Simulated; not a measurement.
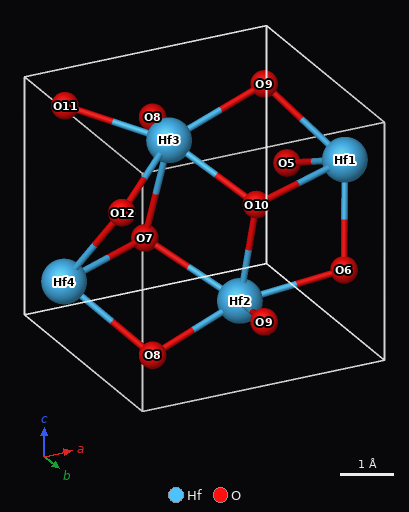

Solid HfO$_{2}$ (set up in Pca2_1), before the relaxation. A ball-and-stick model of the cell of the calculation, seen from a free direction.

The run lets the atoms move in a fixed cell.

Level of theory: Kohn-Sham DFT of a periodic cell, PBE, built-in PAW.

Input file:
```yaml
crystal:
  lattice:
    - [5.21946336, 0.0, 0.0]
    - [0.0, 5.00476369, 0.0]
    - [0.0, 0.0, 5.03268505]
  atoms:
    - { symbol: Hf, position: [0.966994, 0.73252082, 0.74144035] }
    - { symbol: Hf, position: [0.533006, 0.73252082, 0.24144035] }
    - { symbol: Hf, position: [0.466994, 0.26747918, 0.74144035] }
    - { symbol: Hf, position: [0.033006, 0.26747918, 0.24144035] }
    - { symbol: O, position: [0.63212745, 0.9286454, 0.87926726] }
    - { symbol: O, position: [0.86787255, 0.9286454, 0.37926726] }
    - { symbol: O, position: [0.23394852, 0.53988305, 0.49229239] }
    - { symbol: O, position: [0.26605148, 0.53988305, 0.99229239] }
    - { symbol: O, position: [0.76605148, 0.46011695, 0.99229239] }
    - { symbol: O, position: [0.73394852, 0.46011695, 0.49229239] }
    - { symbol: O, position: [0.13212745, 0.0713546, 0.87926726] }
    - { symbol: O, position: [0.36787255, 0.0713546, 0.37926726] }
hamiltonian:
  xc: pbe
  pseudopotentials: { kind: paw }
kpoints:
  mp_grid: { grid: [4, 5, 4] }
scf:
  occupations: { method: fermi_dirac, width: 0.05 }
output:
  forces: true
  stress: true
  eigenvalues: true
  write_density: true
  write_potential: true
  elf: true
  volumetric_format: npy
relax:
  f_tol: 0.01
  max_steps: 40
```

Command:
```bash
dft run input.yaml --threads 4 --pin off --max-ram 11264MiB --backend cpu --events-out ev --progress --plain --runs-dir out
```

Question: What does the optimiser find from here?

Answer: The largest moves, 0.032 Å, are those of O5, O6, O11 and O12. O12 goes along [1 1 −1]. By element the largest moves are O 0.032 Å, Hf 0.014 Å. The cell stays as it was. Near-neighbour distances that change, for instance: Hf1–O8 2.227 → 2.202 Å, Hf1–O6 2.134 → 2.148 Å, Hf1–O9 2.134 → 2.145 Å, Hf1–O7 2.108 → 2.115 Å. The space group stays Pca2_1 (No. 29). Over 4 accepted moves (5 points after the start) the energy falls by 0.7 meV per atom. The largest force component goes from 0.089 to 0.0033 eV/Å. 1 step only repeated the SCF at the same geometry.

Step by step:

| step | E − E(0), meV/atom | largest force component, eV/Å | note |
| --- | --- | --- | --- |
| 0 | 0.00 | 0.0895 |  |
| 1 | -0.37 | 0.0651 |  |
| 2 | -0.63 | 0.0357 |  |
| 3 | -0.67 | 0.0194 |  |
| 4 | -0.72 | 0.0033 |  |
| 5 | -0.72 | 0.0033 | same geometry, SCF repeated |

Run time: the PBE relaxation behind this (12 atoms in its input) took 1.8 min (wall time) on 4 threads of Arm Neoverse N1, with a peak memory of 0.73 GiB. The host was shared, so the time is rough. The program was a development build.
